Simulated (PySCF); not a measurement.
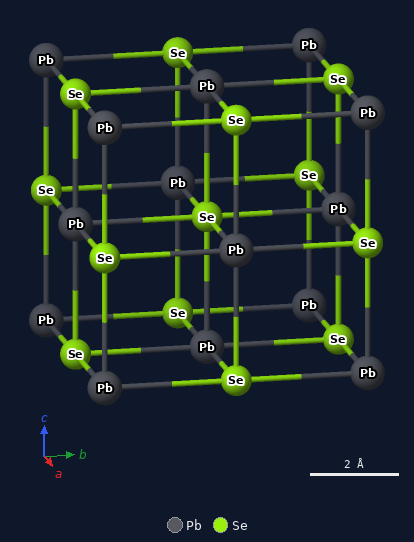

Figure 1. The structure (ball-and-stick view of the cell 4 times as large as that of the calculation, set on its symmetry axes, seen slightly off an axis). Near neighbours in the crystal (not all of them lie inside the picture): Pb has 6 Se at 3.06 Å; Se has 6 Pb at 3.06 Å.

Run report: PbSe, charges calculation

The run: charges calculation of PbSe (2 atoms in the cell). Method and program: Kohn-Sham DFT of a periodic cell in Gaussian orbitals, B3LYP, DZVP-MOLOPT-HYB/GTH-HYB (UZH), no spin polarisation (PySCF 2.14.0).

The structure derives from an entry of the Crystallography Open Database.

**The program's output**
```
Discarded 0 diffused primitive functions, 0 contracted functions

PySCF version 2.14.0

[INPUT] verbose = 4
[INPUT] num. atoms = 2
[INPUT] num. electrons = 10
[INPUT] charge = 0
[INPUT] spin (= nelec alpha-beta = 2S) = 0
[INPUT] symmetry False subgroup None
[INPUT] Mole.unit = angstrom
[INPUT] Symbol           X                Y                Z      unit          X                Y                Z       unit  Magmom
[INPUT]  1 Pb     0.000000000000   0.000000000000   0.000000000000 AA    0.000000000000   0.000000000000   0.000000000000 Bohr   0.0
[INPUT]  2 Se     3.060650000000   3.060650000000   3.060650000000 AA    5.783790263150   5.783790263150   5.783790263150 Bohr   0.0

nuclear repulsion = -12.566154420348
number of shells = 6
number of NR pGTOs = 72
number of NR cGTOs = 26
basis = {'Pb': 'DZVP-MOLOPT-HYB-GTH-q4', 'Se': 'DZVP-MOLOPT-HYB-GTH-q6'}
ecp = {}
lattice vectors  a1 [0.000000000, 5.783790263, 5.783790263]
                 a2 [5.783790263, 0.000000000, 5.783790263]
                 a3 [5.783790263, 5.783790263, 0.000000000]
dimension = 3
low_dim_ft_type = None
Cell volume = 386.961
exp_to_discard = 0.02
rcut = 30.09256160124976 (nimgs = [5 5 5])
precision = 1e-08
pseudo = {'Pb': 'GTH-HYB-q4', 'Se': 'GTH-HYB-q6'}
ke_cutoff = 50
    = [29 29 29] mesh (24389 PWs)

******** <class 'pyscf.pbc.dft.krks.KRKS'> ********
method = KRKS
initial guess = minao
damping factor = 0
level_shift factor = 0
DIIS = <class 'pyscf.scf.diis.CDIIS'>
diis_start_cycle = 1
diis_space = 8
diis_damp = 0
SCF conv_tol = 1e-07
SCF conv_tol_grad = None
SCF max_cycles = 60
direct_scf = True
direct_scf_tol = 1e-13

******** PBC SCF flags ********
N kpts = 8
Exchange divergence treatment (exxdiv) = ewald
    madelung (= occupied orbital energy shift) = 0.19817722745433536
    Total energy shift due to Ewald probe charge = -1/2 * Nelec*madelung = -0.990886137272
DF object = <pyscf.pbc.df.df.GDF object>
XC functionals = b3lyp
small_rho_cutoff = 0
Uniform grid, mesh = [29 29 29]
Set gradient conv threshold to 0.000316228

******** <class 'pyscf.pbc.df.rsdf_builder._RSNucBuilder'> ********
mesh = [13 13 13] (2197 PWs)
ke_cutoff = 10.621287743069512
omega = 0.41294008555803546
exclude_d_aux = False
exclude_dd_block = True
j2c_eig_always = False
has_long_range = True
nelec by numeric integration = 9.996172343849848
init E= -11.9154165104078
  HOMO = 0.224141234276  LUMO = 0.261624076467  gap/eV = 1.01996
nelec by numeric integration = 9.999999999999922
cycle= 1 E= -12.8823141423492  delta_E= -0.967  |g|= 1.11  |ddm|= 10.9
  HOMO = 0.176990341201  LUMO = 0.195612947284  gap/eV = 0.50675
nelec by numeric integration = 9.999999999999899
cycle= 2 E= -12.8977632971835  delta_E= -0.0154  |g|= 1.22  |ddm|= 9.95
  HOMO = 0.206710674603  LUMO = 0.220169700801  gap/eV = 0.36624
nelec by numeric integration = 9.999999999999881
cycle= 3 E= -12.9812488083626  delta_E= -0.0835  |g|= 0.211  |ddm|= 2.89
  HOMO = 0.191095298783  LUMO = 0.244416663635  gap/eV = 1.45095
nelec by numeric integration = 9.999999999999872
cycle= 4 E= -12.983676019331  delta_E= -0.00243  |g|= 0.00226  |ddm|= 0.732
  HOMO = 0.191830788059  LUMO = 0.243928612579  gap/eV = 1.41765
nelec by numeric integration = 9.999999999999872
cycle= 5 E= -12.9836765845301  delta_E= -5.65e-07  |g|= 0.000393  |ddm|= 0.0124
  HOMO = 0.191842543307  LUMO = 0.243881925969  gap/eV = 1.41606
nelec by numeric integration = 9.999999999999872
cycle= 6 E= -12.9836765935111  delta_E= -8.98e-09  |g|= 1.64e-05  |ddm|= 0.000897
  HOMO = 0.191842560803  LUMO = 0.243880377698  gap/eV = 1.41602
nelec by numeric integration = 9.999999999999876
Extra cycle  E= -12.983676593517  delta_E= -5.91e-12  |g|= 1.35e-05  |ddm|= 8.22e-05
converged SCF energy = -12.983676593517
levels (eV)
k  0.0000  0.0000  0.0000   -9.278 -1.585 3.285 3.285 3.285 11.201 11.201 11.201 13.704 13.704
k -0.0000 -0.0000  0.5000   -7.931 -4.583 3.666 3.666 5.220 6.636 7.882 7.882 16.511 20.585
k  0.0000  0.5000 -0.0000   -7.931 -4.583 3.666 3.666 5.220 6.636 7.882 7.882 16.511 20.585
k  0.0000  0.5000  0.5000   -7.726 -3.033 -0.147 1.761 1.761 10.404 12.276 12.276 12.870 18.785
k  0.5000  0.0000  0.0000   -7.931 -4.583 3.666 3.666 5.220 6.636 7.882 7.882 16.511 20.585
k  0.5000  0.0000  0.5000   -7.726 -3.033 -0.147 1.761 1.761 10.404 12.276 12.276 12.870 18.785
k  0.5000  0.5000  0.0000   -7.726 -3.033 -0.147 1.761 1.761 10.404 12.276 12.276 12.870 18.785
k  0.5000  0.5000  0.5000   -7.931 -4.583 3.666 3.666 5.220 6.636 7.882 7.882 16.511 20.585
Mulliken charges [ 1.03356 -1.03356]
 ** Mulliken pop on meta-lowdin orthogonal AOs **
 ** Mulliken pop  **
pop of  0 Pb 6s           1.92818
pop of  0 Pb 7s           0.22805
pop of  0 Pb 6px          0.66997
pop of  0 Pb 6py          0.66997
pop of  0 Pb 6pz          0.66997
pop of  0 Pb 7px          0.00650
pop of  0 Pb 7py          0.00650
pop of  0 Pb 7pz          0.00650
pop of  0 Pb 6dxy         0.08749
pop of  0 Pb 6dyz         0.08749
pop of  0 Pb 6dz^2        0.10692
pop of  0 Pb 6dxz         0.08749
pop of  0 Pb 6dx2-y2      0.10692
pop of  1 Se 4s           1.79632
pop of  1 Se 5s           0.00851
pop of  1 Se 4px          1.03212
pop of  1 Se 4py          1.03212
pop of  1 Se 4pz          1.03212
pop of  1 Se 5px          0.14560
pop of  1 Se 5py          0.14560
pop of  1 Se 5pz          0.14560
pop of  1 Se 4dxy         0.00001
pop of  1 Se 4dyz         0.00001
pop of  1 Se 4dz^2        0.00003
pop of  1 Se 4dxz         0.00001
pop of  1 Se 4dx2-y2      0.00003
 ** Mulliken atomic charges  **
charge of    0Pb =     -0.66194
charge of    1Se =      0.66194
```

This output came from the following input.

**The input**
```python
import json
import numpy as np
from pyscf.pbc import gto, scf, dft, df
from pyscf.pbc.tools import pyscf_ase
from ase.spacegroup import crystal

atoms = crystal(['Pb', 'Se'], [[0.0, 0.0, 0.0], [0.5, 0.0, 0.0]],
                spacegroup=225, setting=1, cellpar=[6.1213, 6.1213, 6.1213, 90.0, 90.0, 90.0], primitive_cell=True)  # Fm-3m: Pb 4a, Se 4b
cell = pyscf_ase.cell_from_ase(atoms)
cell.basis = {'Pb': 'DZVP-MOLOPT-HYB-GTH-q4', 'Se': 'DZVP-MOLOPT-HYB-GTH-q6'}
cell.pseudo = {'Pb': 'GTH-HYB-q4', 'Se': 'GTH-HYB-q6'}
cell.ke_cutoff = 50  # hartree
cell.exp_to_discard = 0.02
cell.precision = 1e-08
cell.max_memory = 5040  # MB
cell.verbose = 4
cell.build()

res = {}
kpts = cell.make_kpts([2, 2, 2])
mf = dft.KRKS(cell, kpts, xc='b3lyp', exxdiv='ewald')
mf = mf.density_fit()
mf.with_df._cderi = 'cderi.h5'  # three-centre integrals saved by an earlier run on this cell, basis and mesh
mf.grids = dft.gen_grid.UniformGrids(cell)
mf.conv_tol = 1e-07
mf.max_cycle = 60

mf.kernel()
res.update(converged=bool(mf.converged), e_tot=mf.e_tot, nelec=cell.nelectron, nao=cell.nao, mesh=list(map(int, cell.mesh)), a=cell.lattice_vectors().tolist(), coords=cell.atom_coords().tolist(),
           mo_energy=[np.real(x).tolist() for x in mf.mo_energy], mo_occ=[np.real(x).tolist() for x in mf.mo_occ])
res.update(kpts=cell.get_scaled_kpts(kpts).tolist())
res['parts'] = {k: float(np.real(v)) for k, v in mf.scf_summary.items() if np.isscalar(v)}
json.dump(res, open('results.json', 'w'))
if not mf.converged:
    raise SystemExit('SCF not converged')

print('levels (eV)')
for i, kp in enumerate(res['kpts'][:40]):
    print('k %7.4f %7.4f %7.4f  ' % tuple(kp), ' '.join('%.3f' % (x * 27.211386) for x in res['mo_energy'][i][:10]))

# Mulliken populations
dm, s = np.asarray(mf.make_rdm1()), np.asarray(mf.get_ovlp())
sites = cell.aoslice_by_atom()[:, 2:]
tot = np.einsum('kij,kji->i', dm, s).real / len(kpts)
res['mulliken'] = [cell.atom_charge(i) - tot[a0:a1].sum() for i, (a0, a1) in enumerate(sites)]
print('Mulliken charges', np.round(res['mulliken'], 5))
res['meta_lowdin'] = mf.mulliken_meta()[1].tolist()
res['done'] = True
json.dump(res, open('results.json', 'w'))
```

Launch command:
```bash
OMP_NUM_THREADS=4 python -u run.py > log
```

**Results in brief**

| quantity | value |
| --- | --- |
| outcome | converged |
| space group (tolerance 0.01 Å) | Fm-3m (225) |
| electrons treated | 10 |
| free energy | −353.3038 eV |
| total energy | −353.3038 eV |
| Fermi energy | 5.220 eV |
| gap on the k-point mesh | 1.42 eV |
| hardware | 4 threads of Arm Neoverse V1, 24 GiB of memory available, shared host |
| wall time | 9.1 s (CPU time 27 s) |
| peak memory | 0.49 GiB |

**Notes**

Points of doubt noted for this run: coarse mesh. Spin–orbit coupling is left out, which matters for Pb. The k-point mesh is coarse for a cell of this size, so the results may not be converged.
